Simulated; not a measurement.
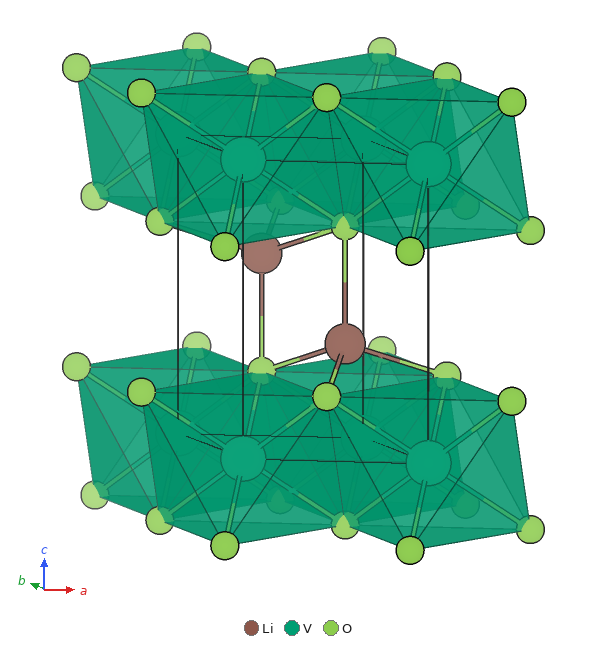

Polyhedral representation of a periodic structure, projected slightly off an axis. Thin lines show the conventional unit cell, with boundary atoms drawn in all their periodic places. A few atoms beyond the faces are included. Cell: a = 3.230 Å, b = 3.230 Å, c = 5.193 Å, α = 90.00°, β = 90.00°, γ = 120.00°.

Explain the picture.

- The compound is Li2VO2.
- The symmetry is that of P-3m1 (No. 164), on a primitive hexagonal lattice.
- Type of structure: CaAl₂Si₂ type.
- In the cell are 2 Li, 1 V, 2 O, which makes 1 formula unit.
- The polyhedra are VO6 octahedra; they share edges.
- About every Li there are four O in a tetrahedral arrangement at about 2.0 Å. Each V has six O in an octahedral arrangement at about 2.2 Å. O is linked to four Li and three V (about 2.0 Å to Li, 2.2 Å to V). Some metal-metal contacts may not be counted.
- With all bonds counted the structure is a three-dimensional framework. Leaving out the bonds to Li, what remains is VO2 layers parallel to (001).

The cell started as a structure listed in the Materials Project. Earlier steps of the study may have refined or changed the cell and positions. It was set up as input for a calculation with the program.

Cost: the PBE+U single point behind this (10 atoms in its input) lasted 3.8 s of wall time on one thread of Arm Neoverse V2, with a peak memory of 0.2 GiB. Command: `dft run input.yaml --threads 1 --pin off --max-ram 2560MiB --backend cpu --events-out ev --progress --plain --runs-dir out`. The host was shared, so the time is rough. The program was a development build.
